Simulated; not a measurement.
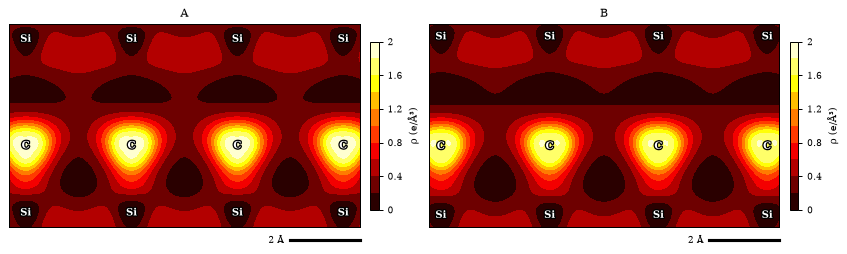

SiC. The valence charge density (pseudo) of two cells that differ in size, on the (010) plane of each (indices in the axes of the calculation cell), at one length scale and on one colour scale; one has 9.7 and the other 10.5 Å³ an atom.

The calculation used Kohn-Sham DFT of a periodic cell, revPBE, built-in PAW.

Core electrons are frozen (PAW), and the valence fields are smoothed inside the atomic spheres.

> Which panel shows the smaller cell, and what does the compression change?

Panel A is the smaller cell, by 8 % in volume. From the larger cell to the smaller, one Si–C contact goes from 1.96 to 1.90 Å, and the density at its midpoint from 0.79 to 0.85 e/Å³; the pressure goes from 1.7 to 22 GPa; the Kohn–Sham gap goes from 2.5 eV to 2.4 eV.

Cost: two timed runs behind this (revPBE single point; inputs of 4 atoms) took 1.7 s of wall time each, on 2 threads of Arm Neoverse V1. The hosts were shared, and the program was a development build.
